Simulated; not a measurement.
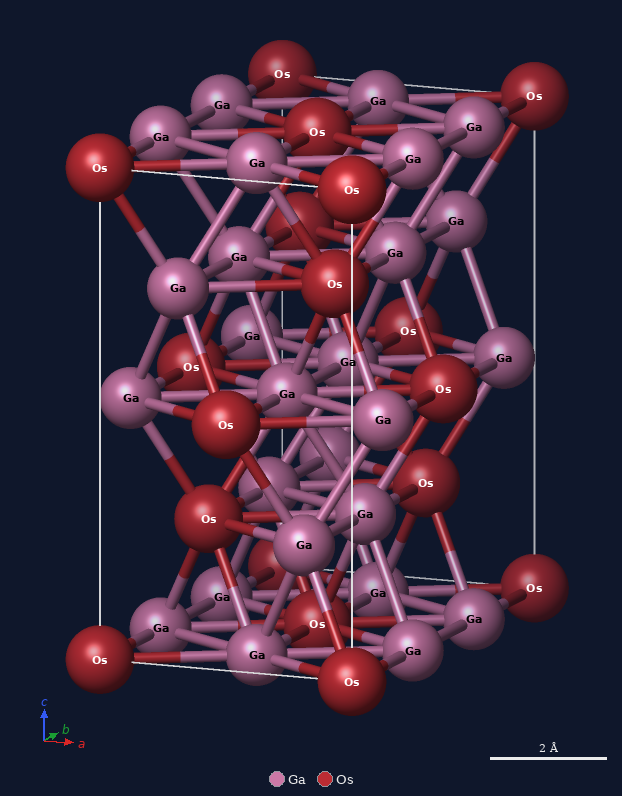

The image is a ball-and-stick drawing of a crystal, viewed slightly off an axis. The wireframe shows the conventional unit cell.

Ga2Os, space group Fddd (No. 70), a = 4.718 Å, b = 8.257 Å, c = 8.706 Å, α = 90.00°, β = 90.00°, γ = 90.00°. It derives from a structure listed in the Materials Project. Earlier steps of the study, as a rule a relaxation of our own, may have changed the cell and positions, so they can lie some per cent off the listed ones. It was the input of a calculation with the program.

This one geometry was computed with an electronic-structure code (DFT, plane waves, PAW) at six levels of theory: PBE with spin-orbit coupling, Hartree-Fock, dielectric-dependent PBE0 (fraction 1/eps_inf of PBE), r2SCAN, LDA and HSE06. It was relaxed beforehand with r2SCAN.

Question: Which level gives the highest pressure at this volume, and what does that say about its equilibrium volume?

Answer: Highest: PBE with spin-orbit coupling (6.0 GPa), which points to the largest equilibrium volume. Lowest, with the smallest volume: LDA (-6.3 GPa). Levels within 0.5 GPa of each other can't be told apart.

Question: How does the band gap change with the level of theory?

Answer: PBE with spin-orbit coupling: a gap of 0.66 eV, indirect; LDA: a gap of 0.67 eV, indirect; dielectric-dependent PBE0 (fraction 1/eps_inf of PBE): a gap of 0.91 eV, indirect; r2SCAN: a gap of 0.91 eV, indirect; HSE06: a gap of 1.29 eV, indirect; Hartree-Fock: a gap of 5.78 eV, indirect.

Question: Collect the results in a table.

Answer:
| level | cutoff (eV) | k-mesh of the run's cell | gap (eV) | pressure (GPa) |
| --- | --- | --- | --- | --- |
| PBE with spin-orbit coupling | 420 | 8×8×8 | 0.66 | 6.0 |
| Hartree-Fock | 420 | 4×4×4 | 5.78 | 4.8 |
| dielectric-dependent PBE0 (fraction 1/eps_inf of PBE) | 420 | 4×4×4 | 0.91 | 4.7 |
| r2SCAN | 500 | 8×8×8 | 0.91 | 0.0 |
| LDA | 420 | 8×8×8 | 0.67 | -6.3 |
| HSE06 | 420 | 4×4×4 | 1.29 | -0.4 |

Gaps are taken on the k-mesh, the band path or extra points of each run.

Time and hardware: 6 timed runs behind this (inputs of 6 atoms) took 2.3 to 79 s of wall time each (median 30 s), on 4 threads of AMD EPYC 9R45 (Zen 5). Of these: LDA single point, 2.3 s; r2SCAN single point, 5.5 s; HSE06 single point, 44 s. Launch command: `dft run input.yaml --threads 4 --pin off --max-ram 5529MiB --backend cpu --events-out ev --progress --plain --runs-dir out`. Each time covers all that its run computed. The hosts were shared with other jobs. The program was a development build.
